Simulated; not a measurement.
Read the following structure.

```cif
data_structure
_symmetry_space_group_name_H-M 'P 1'
_symmetry_Int_Tables_number 1
_cell_length_a 5.3888
_cell_length_b 5.3888
_cell_length_c 5.3888
_cell_angle_alpha 90.000
_cell_angle_beta 90.000
_cell_angle_gamma 90.000
_cell_volume 156.49
loop_
_atom_site_label
_atom_site_type_symbol
_atom_site_fract_x
_atom_site_fract_y
_atom_site_fract_z
_atom_site_occupancy
Sn1 Sn 0.50000 0.00000 0.00000 1
S1 S 0.00000 0.00000 0.00000 1
Sn2 Sn 0.50000 0.50000 0.50000 1
S2 S 0.00000 0.50000 0.50000 1
Sn3 Sn 0.00000 0.00000 0.50000 1
S3 S 0.50000 0.00000 0.50000 1
Sn4 Sn 0.00000 0.50000 0.00000 1
S4 S 0.50000 0.50000 0.00000 1
```

**Characterise the structure given above.**

The solid is SnS. The space group is Fm-3m (No. 225); the lattice is face-centred cubic. Type of structure: rock salt (NaCl type). The cell has 8 atoms, namely 4 Sn, 4 S. The polyhedra are SnS6 octahedra; they share corners and edges. Each Sn has six S in an octahedral arrangement at 2.69 Å. The S atoms are each bonded to six Sn in an octahedral arrangement at 2.69 Å. The bonds build a three-dimensional framework.

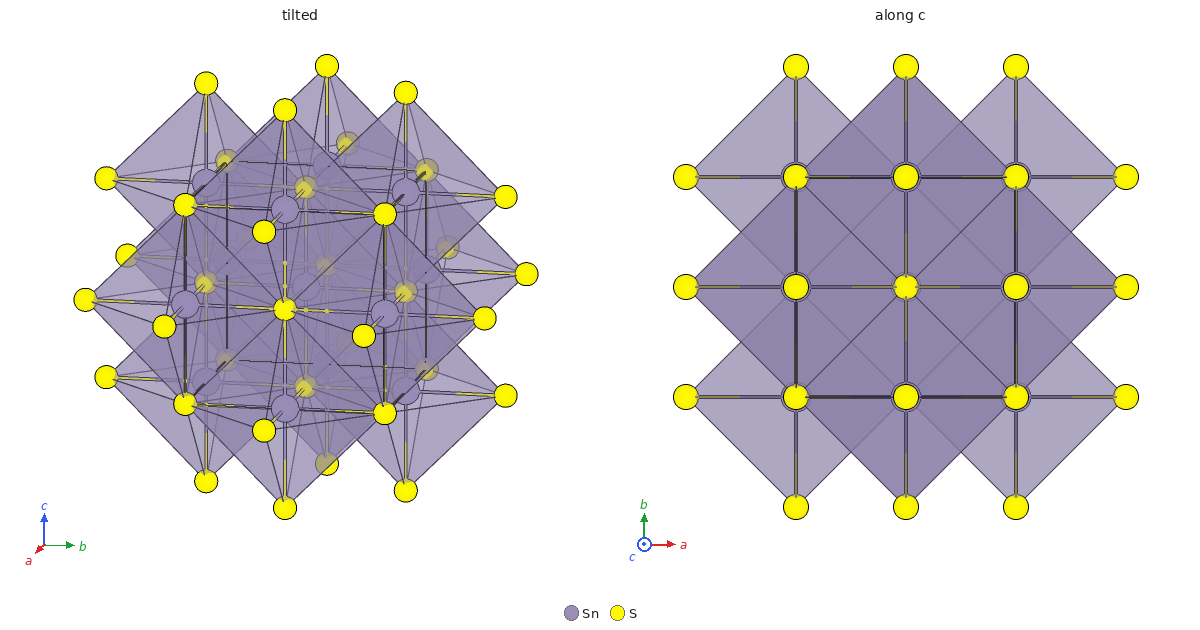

Polyhedral representation of a periodic structure, projected slightly off an axis and along the c axis. The lines enclose the conventional unit cell; boundary atoms appear with their images. Some atoms of the next cells are drawn as well.

The structure was taken from a structure as deposited in the Crystallography Open Database. It was relaxed with the program, DFT PBE+D3(BJ), scalar-relativistic, plane waves, PAW under a constraint or pressure on the cell, so some stress remains.

At this level of theory the cell isn't at rest (compressed, at 18 GPa), so its distances can differ from those at equilibrium, the more so the softer the solid.

The PBE+D3(BJ) cell relaxation behind this (2 atoms in its input) took 3.8 s (wall time) on one thread of AMD EPYC 9R45 (Zen 5), with a peak memory of 0.41 GiB. Command: `dft run input.yaml --threads 1 --pin off --max-ram 3072MiB --backend cpu --events-out ev --progress --plain --runs-dir out`. The host was shared, and the program was a development build.
